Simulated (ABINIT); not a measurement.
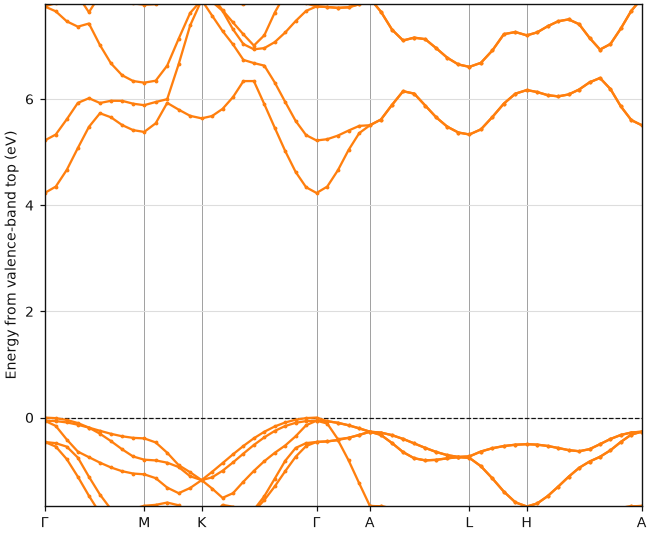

Band structure. Energies are counted from the top of the valence band. The path runs straight from each named point to the next.

### Which Bravais lattice do the labels of the path belong to?

A hexagonal (primitive) lattice: the path Γ–M–K–Γ–A–L–H–A runs through the special points of its Brillouin zone.

System: wurtzite MgSe, space group P6_3mc (No. 186), 4 atoms in the cell.

```xyz
4
Lattice="4.2215 0.0000 0.0000 -2.1107 3.6559 0.0000 0.0000 0.0000 6.8167" Properties=species:S:1:pos:R:3 pbc="T T T"
Se    0.0000    2.4373    2.5678
Se    2.1107    1.2186    5.9761
Mg    0.0000    2.4373    6.8052
Mg    2.1107    1.2186    3.3969
```

Level of theory: TB-mBJ, JTH PAW LDA v2.0, no spin polarisation, no spin-orbit coupling, 6×6×3 k mesh, 626 eV cutoff; code ABINIT.

### Read off the fundamental gap and say whether it is direct.

The bands leave a gap. The gap along this path is 4.23 eV and direct: both edges lie at Γ.

### How many bands meet at the valence-band top?

The top valence level at Γ is a single band, not degenerate (spin aside). The next level lies only 0.06 eV lower.

### What are the direct gaps at M, L and A?

The direct gaps are 5.77 eV at M, 6.06 eV at L and 5.77 eV at A.

The constant c of TB-mBJ comes from the pseudo density here, which moves gaps by up to 0.3 eV between sets of potentials. The PAW data sets were made with another functional. Spin-orbit coupling is left out, which matters for Se. The usual form of MgSe is rocksalt.

The TB-mBJ band structure behind this (4 atoms in its input) needed 12 min of wall time on one thread of Arm Neoverse V1. The command was `abinit run.abi > log 2>&1`. The host was shared with other jobs, which can slow a run.
